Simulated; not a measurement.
## Geometry relaxation of Al₄As₄H (part 1 of 3)

The run: geometry relaxation of Al₄As₄H (slab, 9 atoms in the cell). Method and program: DFT PBEsol, scalar-relativistic, plane waves, PAW, spin-polarised.

The structure derives from an entry of the Crystallography Open Database. The input holds or restrains some coordinates. It belongs to a series of runs on one base structure; here: H put at a top As site. Figures and captions count atoms from 1; the log counts them from 0 in places.

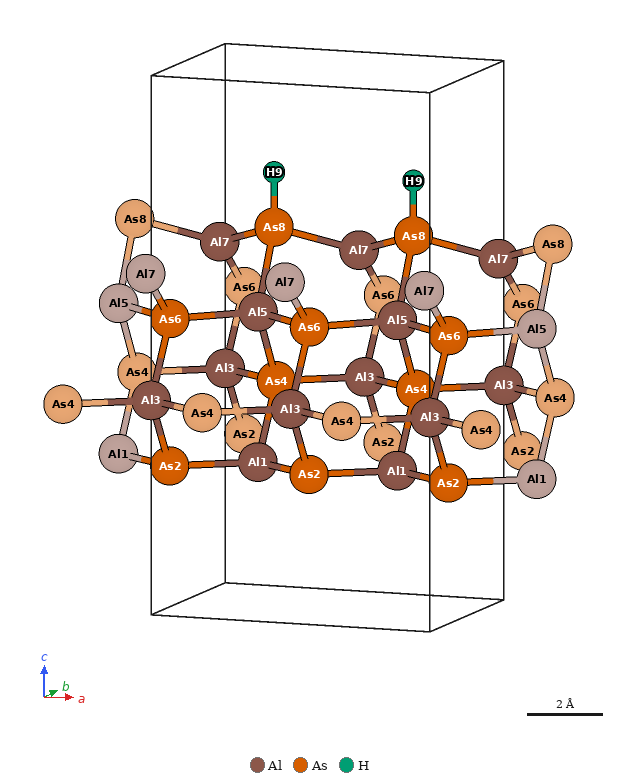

Figure 1. The structure as given in the input (ball-and-stick view of the 2 × 1 repeat of the cell, with the vacuum cut short, seen slightly off an axis; neighbours outside the cell are drawn fainter; atoms are numbered from 1 in the order of the input). An atom can appear more than once, as a periodic image.

## The input
```yaml
crystal:
  lattice:
    - [4.0125456554, 0.0, 0.0]
    - [0.0, 5.6745964856, 0.0]
    - [0.0, 0.0, 25.0188184832]
  atoms:
    - { symbol: Al, position: [0.5, 0.5, 0.3397442611] }
    - { symbol: As, position: [0.0, 0.25, 0.3397442611] }
    - { symbol: Al, position: [0.0, 0.0, 0.4199348117] }
    - { symbol: As, position: [0.5, 0.75, 0.4199348117] }
    - { symbol: Al, position: [0.5, 0.5024042782, 0.503742248] }
    - { symbol: As, position: [0.0, 0.2548787284, 0.5003932205] }
    - { symbol: Al, position: [0.0, -0.0743761791, 0.5609226284] }
    - { symbol: As, position: [0.5, 0.7192183209, 0.5886095299] }
    - { symbol: H, position: [0.5, 0.7192183209, 0.6485643995], spin: 1.0 }
basis:
  ecutwfc: 420
kpoints:
  mp_grid: { grid: [7, 5, 1] }
hamiltonian:
  xc: pbesol
scf:
  occupations: { method: gaussian, width: 0.05 }
output:
  forces: true
  eigenvalues: true
  populations: true
  write_density: true
  write_potential: true
  elf: true
  volumetric_format: npy
magnetization:
  spin_polarized: true
relax:
  adjacent_minimum: "off"
  f_tol: 0.03
  max_steps: 70
  constraints: [{ sites: [0, 1, 2, 3] }]
efield:
  axis: 3
  dipole_correction: true
  ramp_width: 0.04
```

Run on 2 threads of Intel Xeon (Granite Rapids), 144 GiB of memory available, shared host.

Run as:
```bash
dft run input.yaml --threads 2 --pin off --max-ram 5120MiB --backend cpu --events-out ev --progress --plain --runs-dir out
```

## What the program printed
```
Engine: dft, x86_64-unknown-linux-gnu
Pseudopotentials: kind: paw
Pseudopotential: Al, paw, valence charge 3, recommended cutoff 420 eV (normal), Al.paw
Pseudopotential: As, paw, valence charge 15, recommended cutoff 420 eV (normal), As.paw
Pseudopotential: H, paw, valence charge 1, recommended cutoff 420 eV (normal), H.paw
Functional definition: PBEsol
  exchange = pbesol_x
  correlation = pbesol_c
Crystal: 9 atoms, lattice volume = 569.668 Å³
Basis set: ecut = 420 eV, 11205 PW (Γ), exchange–correlation on 54×80×360 points (8 copies of the dense FFT grid, shifted against one another)
Bands: 46, of which v1, the nominal top of the filled ones, is band 37 counted from 1 (36 counted from 0)
Symmetry: 2 space group operations
k-points: 12 of 35 (time reversal used)
Non-local potential: Al, projectors of the file, l = 0: 2, l = 1: 2, l = 2: 1
Non-local potential: As, projectors of the file, l = 0: 2, l = 1: 2, l = 2: 3, l = 3: 1
Non-local potential: H, projectors of the file, l = 0: 2, l = 1: 1
PAW form: soft (Blöchl's): semilocal exchange-correlation on the pseudo side does not see the compensation charge
PAW frozen core: Al, regenerated for the run's functional, and the local potential with it (the file was generated under x = pbe(κ = 0.804, μ = 0.2195149727645171), c = pbe(β = 0.06672455060314922))
PAW frozen core: As, regenerated for the run's functional, and the local potential with it (the file was generated under x = pbe(κ = 0.804, μ = 0.2195149727645171), c = pbe(β = 0.06672455060314922))
PAW one-centre angular grid: Al, 110 points (default); XC on 64 Gauss nodes
PAW one-centre angular grid: As, 590 points (default); XC on 64 Gauss nodes
PAW one-centre angular grid: H, 110 points (default); XC on 64 Gauss nodes
Initial density: superposition of atomic densities (neutral atoms: chi_scale 0, normalization atom)
Starting moments: Σ|m| = 1 μB on 1 of 9 sites
Initial wavefunctions: pseudopotential atomic-orbital guess
Functional: x = pbesol(κ = 0.804, μ = 0.12345679012345678), c = pbesol(β = 0.046)
SCF iter   1: F=—  HF=-21366.371623 eV  |F-HF|=—  |Δ(HF+E_count)|=         —  Δρ=1.42e-2 (↑1.21e-2 ↓1.42e-2)  dr2=6.83e0  dr2_m=1.98e-1  M=0.592 μB ∫|m|=0.715 μB  β_m=0.30  ethr=3.10e-3  p=-0.000 e·Å  D=-9.60e-8 V/Å  ΔV_dip=0.00 eV  dr2_dipole=3.68e-1  V_vac-E_F(+/−)=5.22/5.22 eV  ⟨swp⟩=9.8  Hψ=5123  notcnv=0  defer=3
efield: sawtooth ramp at fractional position 0.9742 (placed from the atoms, in the widest stretch of the axis that holds none; the zero of the levels goes with the place), width 0.0400; the density the first Hamiltonian is built on has a dipole p = -0.000 e·Å; the dipole correction subtracts the counter field D = -9.60e-8 V/Å, which shifts the + side's vacuum level by +0.00 eV against the − side's; the planar-averaged density in the ramp window peaks in size at 5.2e-7 e/Å³
preconditioner: auto → LDOS  [metal: Δε(μ)=0.036 eV  Ē_g=8.477 eV  σ=0.050 eV  W_gap=0.38  n_scr=70 (ndim 8)  ℏωp=8.9 eV  f_vac=0.593  D(μ)=3.25/eV (n_scr^D=8)]
spin=Collinear: LDOS preconditioning applied to the charge; magnetization (m = ρ↑ − ρ↓) channel mixes plain (no charge-response kernel on spin).
SCF iter   2: F=—  HF=-21365.665847 eV  |F-HF|=—  |Δ(HF+E_count)|=   7.06e-1  Δρ=1.06e-2 (↑8.42e-3 ↓1.06e-2)  dr2=3.21e0  dr2_m=1.31e-1  M=0.540 μB ∫|m|=0.627 μB  β_m=0.30  ethr=3.10e-3  p=0.060 e·Å  D=1.90e-2 V/Å  ΔV_dip=-0.48 eV  dr2_dipole=8.10e-2  V_vac-E_F(+/−)=4.54/5.02 eV  ⟨swp⟩=2.7  Hψ=1645  notcnv=0  defer=80  κ⁻¹=1.0e0(r=1)
SCF iter   3: F=—  HF=-21365.016626 eV  |F-HF|=—  |Δ(HF+E_count)|=   6.49e-1  Δρ=5.56e-3 (↑3.94e-3 ↓5.56e-3)  dr2=4.73e-1  dr2_m=8.44e-2  M=0.457 μB ∫|m|=0.530 μB  β_m=0.30  ethr=3.10e-3  p=0.157 e·Å  D=4.99e-2 V/Å  ΔV_dip=-1.25 eV  dr2_dipole=6.01e-2  V_vac-E_F(+/−)=3.34/4.59 eV  ⟨swp⟩=3.9  Hψ=1777  notcnv=0  defer=80  κ⁻¹=6.3e-3(r=2)
SCF iter   4: F=—  HF=-21365.044693 eV  |F-HF|=—  |Δ(HF+E_count)|=   2.81e-2  Δρ=4.21e-3 (↑2.78e-3 ↓4.21e-3)  dr2=1.42e-1  dr2_m=5.24e-2  M=0.456 μB ∫|m|=0.515 μB  β_m=0.30  ethr=6.48e-4  p=0.142 e·Å  D=4.51e-2 V/Å  ΔV_dip=-1.13 eV  dr2_dipole=4.44e-4  V_vac-E_F(+/−)=3.26/4.39 eV  ⟨swp⟩=3.2  Hψ=1691  notcnv=0  defer=79  κ⁻¹=3.3e-3(r=3)
SCF iter   5: F=—  HF=-21365.059422 eV  |F-HF|=—  |Δ(HF+E_count)|=   1.47e-2  Δρ=2.99e-3 (↑2.18e-3 ↓2.99e-3)  dr2=2.80e-2  dr2_m=3.22e-2  M=0.437 μB ∫|m|=0.487 μB  β_m=0.30  ethr=1.95e-4  p=0.163 e·Å  D=5.19e-2 V/Å  ΔV_dip=-1.30 eV  dr2_dipole=2.54e-3  V_vac-E_F(+/−)=2.97/4.27 eV  ⟨swp⟩=3.9  Hψ=1639  notcnv=0  defer=80  κ⁻¹=9.1e-4(r=4)
SCF iter   6: F=—  HF=-21365.083329 eV  |F-HF|=—  |Δ(HF+E_count)|=   2.39e-2  Δρ=2.28e-3 (↑1.68e-3 ↓2.28e-3)  dr2=7.07e-3  dr2_m=1.99e-2  M=0.433 μB ∫|m|=0.475 μB  β_m=0.30  ethr=3.83e-5  p=0.168 e·Å  D=5.34e-2 V/Å  ΔV_dip=-1.34 eV  dr2_dipole=4.47e-4  V_vac-E_F(+/−)=2.97/4.31 eV  ⟨swp⟩=2.0  Hψ=1567  notcnv=0  defer=79  κ⁻¹=1.9e-4(r=5)
SCF iter   7: F=—  HF=-21365.097955 eV  |F-HF|=—  |Δ(HF+E_count)|=   1.46e-2  Δρ=1.74e-3 (↑1.36e-3 ↓1.74e-3)  dr2=3.78e-3  dr2_m=1.23e-2  M=0.431 μB ∫|m|=0.467 μB  β_m=1.20  ethr=9.68e-6  p=0.169 e·Å  D=5.37e-2 V/Å  ΔV_dip=-1.34 eV  dr2_dipole=9.36e-9  V_vac-E_F(+/−)=2.97/4.31 eV  ⟨swp⟩=2.0  Hψ=1442  notcnv=0  defer=79
Mixer restart at iter 7: flushing history
spin-set hold released at iteration 7 (site moments contracting): the magnetisation degrees of freedom join the quasi-Newton model from the next iteration; the mixer history was flushed
SCF iter   8: F=—  HF=-21365.119510 eV  |F-HF|=—  |Δ(HF+E_count)|=   2.16e-2  Δρ=4.74e-4 (↑2.26e-4 ↓4.74e-4)  dr2=3.76e-3  dr2_m=3.44e-4  M=0.430 μB ∫|m|=0.448 μB  β_m=0.33  ethr=5.18e-6  p=0.169 e·Å  D=5.37e-2 V/Å  ΔV_dip=-1.34 eV  dr2_dipole=1.02e-5  V_vac-E_F(+/−)=2.98/4.33 eV  ⟨swp⟩=3.1  Hψ=1925  notcnv=0  defer=78
density mixer auto → msr1: a metal under ldos (density of states about μ 0.58 of a free-electron gas's, 70 screened modes)
SCF iter   9: F=—  HF=-21365.120638 eV  |F-HF|=—  |Δ(HF+E_count)|=   1.13e-3  Δρ=2.89e-4 (↑2.43e-4 ↓2.89e-4)  dr2=2.64e-3  dr2_m=1.13e-4  M=0.429 μB ∫|m|=0.445 μB  β_m=0.66  ethr=5.15e-6  p=0.169 e·Å  D=5.38e-2 V/Å  ΔV_dip=-1.35 eV  dr2_dipole=9.15e-9  V_vac-E_F(+/−)=2.99/4.34 eV  ⟨swp⟩=2.0  Hψ=1412  notcnv=0  defer=78
SCF iter  10: F=—  HF=-21365.121431 eV  |F-HF|=—  |Δ(HF+E_count)|=   7.94e-4  Δρ=1.02e-4 (↑1.01e-4 ↓1.02e-4)  dr2=5.45e-4  dr2_m=2.45e-6  M=0.430 μB ∫|m|=0.443 μB  β_m=0.83  ethr=3.62e-6  p=0.169 e·Å  D=5.37e-2 V/Å  ΔV_dip=-1.34 eV  dr2_dipole=2.38e-6  V_vac-E_F(+/−)=3.01/4.35 eV  ⟨swp⟩=2.2  Hψ=1426  notcnv=0  defer=78
SCF iter  11: F=—  HF=-21365.121409 eV  |F-HF|=—  |Δ(HF+E_count)|=   2.27e-5  Δρ=3.54e-5 (↑3.54e-5 ↓2.58e-5)  dr2=4.88e-5  dr2_m=1.48e-6  M=0.430 μB ∫|m|=0.443 μB  β_m=0.86  ethr=7.46e-7  p=0.168 e·Å  D=5.34e-2 V/Å  ΔV_dip=-1.33 eV  dr2_dipole=7.27e-6  V_vac-E_F(+/−)=3.02/4.36 eV  ⟨swp⟩=2.1  Hψ=1407  notcnv=0  defer=78
SCF iter  12: F=—  HF=-21365.121411 eV  |F-HF|=—  |Δ(HF+E_count)|=   2.58e-6  Δρ=1.08e-5 (↑9.48e-6 ↓1.08e-5)  dr2=3.63e-6  dr2_m=2.42e-7  M=0.430 μB ∫|m|=0.443 μB  β_m=0.81  ethr=3.08e-8  p=0.167 e·Å  D=5.31e-2 V/Å  ΔV_dip=-1.33 eV  dr2_dipole=9.05e-9  V_vac-E_F(+/−)=3.03/4.36 eV  ⟨swp⟩=26.5  Hψ=11954  notcnv=0
SCF iter  13: F=—  HF=-21365.121412 eV  |F-HF|=—  |Δ(HF+E_count)|=   5.14e-7  Δρ=4.57e-6 (↑4.04e-6 ↓4.57e-6)  dr2=8.88e-7  dr2_m=5.15e-8  M=0.430 μB ∫|m|=0.443 μB  β_m=0.83  ethr=4.98e-9  p=0.167 e·Å  D=5.31e-2 V/Å  ΔV_dip=-1.33 eV  dr2_dipole=2.84e-7  V_vac-E_F(+/−)=3.03/4.36 eV  ⟨swp⟩=13.2  Hψ=9440  notcnv=0
SCF iter  14: F=-21365.121412 eV  HF=-21365.121412 eV  |F-HF|=3.60e-7  |Δ(HF+E_count)|=   5.38e-7  Δρ=2.27e-6 (↑2.27e-6 ↓2.02e-6)  dr2=4.15e-7  dr2_m=1.06e-8  M=0.430 μB ∫|m|=0.443 μB  ethr=1.22e-9  p=0.167 e·Å  D=5.30e-2 V/Å  ΔV_dip=-1.33 eV  dr2_dipole=1.54e-7  V_vac-E_F(+/−)=3.03/4.36 eV  ⟨swp⟩=14.2  Hψ=7912  notcnv=0
SCF 1 converged in 14 iterations: F = -21365.121412 eV  dr2 = 4.15e-7
  greatest PAW one-centre occupation: 0.999 electrons in one spin orbital (limit 2), on the As atom at site 7 (counted from 0), in its partial waves of l = 2
relax step   1: F+E_penalty+E_count = -21365.12141196 eV  Δ(F+E_penalty+E_count) = +0.000e0 eV  max|allowed force component| = 7.690e-1 eV/Å  Δτ_max = 0.0000 Å  (14 SCF iters, dr2 threshold 2.25e-5 eV, accepted)
Initial density: handed on by an earlier stage of this run
Starting moments: Σ|m| = 1 μB on 1 of 9 sites; this step starts from the density that it was given
Initial wavefunctions: those handed on with the density
iter 1 solved again at ethr=7.18e-5 eV; its pass at ethr=3.10e-3 eV (dr2=5.24e-2 eV) is discarded
SCF iter   1: F=—  HF=-21365.157150 eV  |F-HF|=—  |Δ(HF+E_count)|=         —  Δρ=4.15e-3 (↑2.33e-3 ↓4.15e-3)  dr2=5.73e-2  dr2_m=4.60e-2  M=0.465 μB ∫|m|=0.519 μB  β_m=1.20  ethr=7.18e-5  p=0.167 e·Å  D=5.30e-2 V/Å  ΔV_dip=-1.33 eV  dr2_dipole=1.05e-2  V_vac-E_F(+/−)=3.11/4.43 eV  ⟨swp⟩=1.7  Hψ=4040  notcnv=0  defer=79
efield: sawtooth ramp at fractional position 0.9742 (handed on by an earlier solve), width 0.0400; the density the first Hamiltonian is built on has a dipole p = 0.167 e·Å; the dipole correction subtracts the counter field D = 5.30e-2 V/Å, which shifts the + side's vacuum level by -1.33 eV against the − side's; the planar-averaged density in the ramp window peaks in size at 5.1e-7 e/Å³
preconditioner: auto → LDOS  [metal: Δε(μ)=0.041 eV  Ē_g=7.921 eV  σ=0.050 eV  W_gap=0.42  n_scr=70 (ndim 8)  ℏωp=8.9 eV  f_vac=0.611  D(μ)=3.69/eV (n_scr^D=8)]
spin=Collinear: LDOS preconditioning applied to the charge; magnetization (m = ρ↑ − ρ↓) channel mixes plain (no charge-response kernel on spin).
SCF iter   2: F=—  HF=-21365.268220 eV  |F-HF|=—  |Δ(HF+E_count)|=   1.11e-1  Δρ=1.22e-3 (↑1.08e-3 ↓1.22e-3)  dr2=3.45e-2  dr2_m=4.63e-4  M=0.452 μB ∫|m|=0.471 μB  β_m=0.32  ethr=7.18e-5  p=0.163 e·Å  D=5.18e-2 V/Å  ΔV_dip=-1.30 eV  dr2_dipole=9.15e-3  V_vac-E_F(+/−)=3.14/4.43 eV  ⟨swp⟩=3.0  Hψ=1801  notcnv=0  defer=79
density mixer auto → msr1: a metal under ldos (density of states about μ 0.55 of a free-electron gas's, 70 screened modes)
SCF iter   3: F=—  HF=-21365.265324 eV  |F-HF|=—  |Δ(HF+E_count)|=   2.90e-3  Δρ=8.89e-4 (↑8.89e-4 ↓7.45e-4)  dr2=1.90e-2  dr2_m=7.84e-4  M=0.450 μB ∫|m|=0.466 μB  β_m=0.64  ethr=4.73e-5  p=0.159 e·Å  D=5.05e-2 V/Å  ΔV_dip=-1.26 eV  dr2_dipole=6.22e-3  V_vac-E_F(+/−)=3.16/4.42 eV  ⟨swp⟩=1.5  Hψ=1161  notcnv=0  defer=79
SCF iter   4: F=—  HF=-21365.264961 eV  |F-HF|=—  |Δ(HF+E_count)|=   3.62e-4  Δρ=1.98e-4 (↑1.39e-4 ↓1.98e-4)  dr2=1.93e-3  dr2_m=2.27e-5  M=0.447 μB ∫|m|=0.460 μB  β_m=0.74  ethr=2.60e-5  p=0.148 e·Å  D=4.71e-2 V/Å  ΔV_dip=-1.18 eV  dr2_dipole=6.45e-4  V_vac-E_F(+/−)=3.22/4.40 eV  ⟨swp⟩=2.0  Hψ=1452  notcnv=0  defer=79
SCF iter   5: F=—  HF=-21365.264857 eV  |F-HF|=—  |Δ(HF+E_count)|=   1.05e-4  Δρ=7.35e-5 (↑6.97e-5 ↓7.35e-5)  dr2=4.09e-4  dr2_m=1.48e-6  M=0.446 μB ∫|m|=0.458 μB  β_m=0.74  ethr=2.65e-6  p=0.145 e·Å  D=4.61e-2 V/Å  ΔV_dip=-1.15 eV  dr2_dipole=8.99e-5  V_vac-E_F(+/−)=3.25/4.40 eV  ⟨swp⟩=1.8  Hψ=1260  notcnv=0  defer=79
SCF iter   6: F=—  HF=-21365.264826 eV  |F-HF|=—  |Δ(HF+E_count)|=   3.08e-5  Δρ=3.65e-5 (↑3.65e-5 ↓2.51e-5)  dr2=6.06e-5  dr2_m=7.88e-7  M=0.446 μB ∫|m|=0.458 μB  β_m=0.78  ethr=5.60e-7  p=0.143 e·Å  D=4.56e-2 V/Å  ΔV_dip=-1.14 eV  dr2_dipole=4.95e-7  V_vac-E_F(+/−)=3.26/4.40 eV  ⟨swp⟩=2.0  Hψ=1414  notcnv=0  defer=79
iter 7 did not close the SCF: its close was put off for a magnetic moment that had not settled (scf_convergence_deferred on its scf_iter line)
SCF iter   7: F=-21365.264823 eV  HF=-21365.264835 eV  |F-HF|=1.22e-5  |Δ(HF+E_count)|=   9.02e-6  Δρ=1.84e-5 (↑1.84e-5 ↓1.24e-5)  dr2=1.79e-5  dr2_m=1.57e-7  M=0.446 μB ∫|m|=0.458 μB  β_m=0.79  ethr=5.06e-8  p=0.143 e·Å  D=4.55e-2 V/Å  ΔV_dip=-1.14 eV  dr2_dipole=9.31e-9  V_vac-E_F(+/−)=3.26/4.40 eV  ⟨swp⟩=21.0  Hψ=10818  notcnv=0
SCF iter   8: F=-21365.264830 eV  HF=-21365.264834 eV  |F-HF|=3.29e-6  |Δ(HF+E_count)|=   1.31e-6  Δρ=6.74e-6 (↑6.67e-6 ↓6.74e-6)  dr2=4.54e-6  dr2_m=6.98e-9  M=0.446 μB ∫|m|=0.458 μB  ethr=2.45e-8  p=0.143 e·Å  D=4.54e-2 V/Å  ΔV_dip=-1.14 eV  dr2_dipole=1.75e-7  V_vac-E_F(+/−)=3.27/4.40 eV  ⟨swp⟩=12.7  Hψ=8515  notcnv=0
SCF 2 converged in 8 iterations: F = -21365.264830 eV  dr2 = 4.54e-6
```

Cost: the PBEsol relaxation behind this (9 atoms in its input) needed 6.1 min on 2 threads of Intel Xeon 6975P-C (Granite Rapids). The machine was shared, and the program was a development build.
